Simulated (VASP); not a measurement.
**GaAs: a changed input and its effect**

System: GaAs (2 atoms in the cell).
Method of the first run: Kohn-Sham DFT of a periodic cell, PBEsol, VASP PAW PBE potentials, recommended, no spin polarisation (VASP 6.6.1).

The structure derives from an entry of the Crystallography Open Database. 

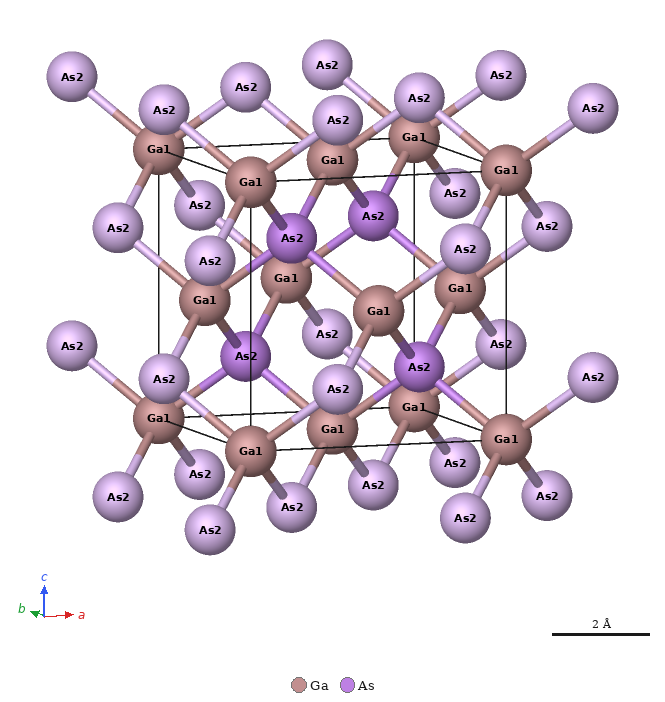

The structure as given in the input (ball-and-stick view of the cell 4 times as large as that of the calculation, set on its symmetry axes, seen slightly off an axis; neighbours outside the cell are drawn fainter; atoms are numbered from 1 in the order of the input). An atom can appear more than once, as a periodic image. Near neighbours in the periodic cell (some may lie outside the picture): Ga has 4 As at 2.45 Å; As has 4 Ga at 2.45 Å.

INCAR, the first run:
```
PREC     = Accurate       # precision mode
ENCUT    = 520            # plane-wave cutoff, eV
EDIFF    = 1E-6           # SCF threshold, eV
ISMEAR   = -1             # smearing method
SIGMA    = 0.02           # smearing width, eV
LREAL    = False          # projectors in reciprocal space
LASPH    = True           # aspherical terms in the spheres
NELM     = 100            # most SCF steps
ALGO     = Normal         # electronic algorithm
ISIF     = 2              # what is computed and relaxed
LWAVE    = False          # write WAVECAR
LCHARG   = True           # write CHGCAR
GGA      = PS             # functional
LVHAR    = True         
NBANDS   = 16             # bands
KPAR     = 4
```

KPOINTS, the first run:
```
regular mesh
0
Gamma
  7 7 7
```

POSCAR, the first run:
```
GaAs
1.0
    0.0000000000      2.8268500000      2.8268500000
    2.8268500000      0.0000000000      2.8268500000
    2.8268500000      2.8268500000      0.0000000000
Ga As
1 1
Direct
    0.0000000000      0.0000000000      0.0000000000
    0.2500000000      0.2500000000      0.2500000000
```

Launched with:
```bash
cat potpaw_PBE.64/Ga_d/POTCAR potpaw_PBE.64/As/POTCAR > POTCAR
mpirun -np 4 vasp_std > vasp.out
```

Hardware: 4 threads of Intel Xeon (Sapphire Rapids), 256 GiB of memory available, shared host.

OSZICAR and lines of OUTCAR (the first run):
```
N       E                     dE             d eps       ncg     rms          rms(c)
DAV:   1     0.821386451258E+02    0.82139E+02   -0.89287E+03   664   0.158E+03
DAV:   2    -0.312874517473E+01   -0.85267E+02   -0.81483E+02   736   0.299E+02
DAV:   3    -0.918910883891E+01   -0.60604E+01   -0.60446E+01   816   0.641E+01
DAV:   4    -0.928152985041E+01   -0.92421E-01   -0.92409E-01   776   0.875E+00
DAV:   5    -0.928292763044E+01   -0.13978E-02   -0.13978E-02   800   0.972E-01    0.294E+00
DAV:   6    -0.911479852309E+01    0.16813E+00   -0.22698E-01  1000   0.924E+00    0.173E+00
DAV:   7    -0.908260890610E+01    0.32190E-01   -0.60191E-02   920   0.205E+00    0.535E-01
DAV:   8    -0.908081750753E+01    0.17914E-02   -0.94069E-03   784   0.110E+00    0.107E-01
DAV:   9    -0.908098630858E+01   -0.16880E-03   -0.69621E-04   824   0.322E-01    0.420E-02
DAV:  10    -0.908101910081E+01   -0.32792E-04   -0.52838E-05   928   0.738E-02    0.227E-02
DAV:  11    -0.908104025386E+01   -0.21153E-04   -0.24436E-05   728   0.503E-02    0.268E-03
DAV:  12    -0.908104024361E+01    0.10252E-07   -0.83073E-07   592   0.148E-02
   1 F= -.90810402E+01 E0= -.90810402E+01  d E =-.581662E-07
[... from OUTCAR:]
  free energy    TOTEN  =        -9.08104024 eV
  energy without entropy =       -9.08104019  energy(sigma->0) =       -9.08104021
 E-fermi :   4.0466     XC(G=0):  -9.7712     alpha+bet : -9.7369
  free  energy   TOTEN  =        -9.0810402436 eV
  energy  without entropy=       -9.0810401854  energy(sigma->0) =       -9.08104021
```

The input of the second run differs as follows (lines with − go, lines with + come):
```diff
+MAGMOM   = 0 0 0 0 0 0    # initial moments
+LORBIT   = 11             # projections on sites
+LSORBIT  = True           # spin-orbit coupling
+GGA_COMPAT= False        
-NBANDS   = 16             # bands
+NBANDS   = 30             # bands
```

What does this change do to the results?

Spin–orbit coupling is switched on. The total energies belong to different methods, so their difference says nothing on which is more stable or more accurate. The gap on the mesh goes from 0.45 to 0.35 eV. The SCF takes 13 iterations against 12. The irreducible k-points go from 20 to 30. The plane waves at Γ go from 1243.0 to 2486.0. On the same kind of shared host the second run took about 4.4 times as long.

OSZICAR and lines of OUTCAR (the second run):
```
N       E                     dE             d eps       ncg     rms          rms(c)
DAV:   1     0.131439149331E+03    0.13144E+03   -0.83008E+03  1994   0.168E+03
DAV:   2     0.823037087375E+01   -0.12321E+03   -0.11617E+03  1922   0.443E+02
DAV:   3    -0.872068934230E+01   -0.16951E+02   -0.16747E+02  2130   0.116E+02
DAV:   4    -0.929133675073E+01   -0.57065E+00   -0.56958E+00  2106   0.231E+01
DAV:   5    -0.930099415752E+01   -0.96574E-02   -0.96564E-02  2076   0.298E+00    0.294E+00
DAV:   6    -0.913120729287E+01    0.16979E+00   -0.19991E-01  2658   0.992E+00    0.168E+00
DAV:   7    -0.910027565707E+01    0.30932E-01   -0.91726E-02  2418   0.258E+00    0.545E-01
DAV:   8    -0.909880303888E+01    0.14726E-02   -0.15575E-02  2346   0.193E+00    0.142E-01
DAV:   9    -0.909886011360E+01   -0.57075E-04   -0.18130E-03  2362   0.879E-01    0.636E-02
DAV:  10    -0.909888590444E+01   -0.25791E-04   -0.23017E-04  2094   0.143E-01    0.269E-02
DAV:  11    -0.909889798661E+01   -0.12082E-04   -0.23364E-05  2596   0.640E-02    0.134E-02
DAV:  12    -0.909890812213E+01   -0.10136E-04   -0.13519E-05  2028   0.279E-02    0.463E-03
DAV:  13    -0.909890815286E+01   -0.30722E-07   -0.44310E-07  1518   0.828E-03
   1 F= -.90989082E+01 E0= -.90989079E+01  d E =-.555307E-06  mag=     0.0000    -0.0000    -0.0000
[... from OUTCAR:]
  free energy    TOTEN  =        -9.09890815 eV
  energy without entropy =       -9.09890760  energy(sigma->0) =       -9.09890788
 E-fermi :   4.0976     XC(G=0):  -9.7710     alpha+bet : -9.7369
  free  energy   TOTEN  =        -9.0989081529 eV
  energy  without entropy=       -9.0989075975  energy(sigma->0) =       -9.09890788
```

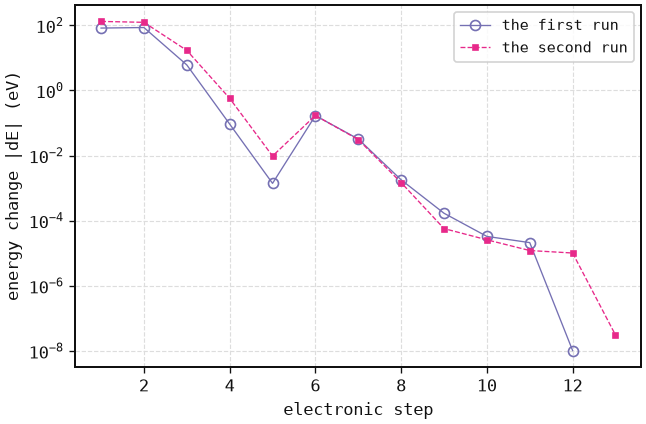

Convergence of the two runs: energy change |dE| against the electronic step. The first run takes 12 steps in all, and the second run takes 13.

The two runs side by side:

| quantity | the first run | the second run |
| --- | --- | --- |
| outcome | converged | converged |
| free energy per atom (eV) | −4.5405 | −4.5495 |
| gap on the mesh (eV) | 0.45 | 0.35 |
| pressure (GPa) | 0.33 | 0.32 |
| largest force (eV/Å) | 0.000 | 0.000 |
| SCF iterations | 12 | 13 |
| irreducible k-points | 20 | 30 |
| plane waves at Γ | 1243 | 2486 |
| net moment of the cell (μB) | – | 0.00 |

Wall times with 2 atoms in the input: PBEsol single point, 7.3 s; PBEsol single point with spin-orbit coupling, 32 s. They ran on 4 MPI ranks of Intel Xeon Platinum 8488C (Sapphire Rapids). Launch command of the longer: `mpirun -np 4 vasp_ncl > vasp.out`. Each time covers all that its run computed. The machines were shared with other jobs.
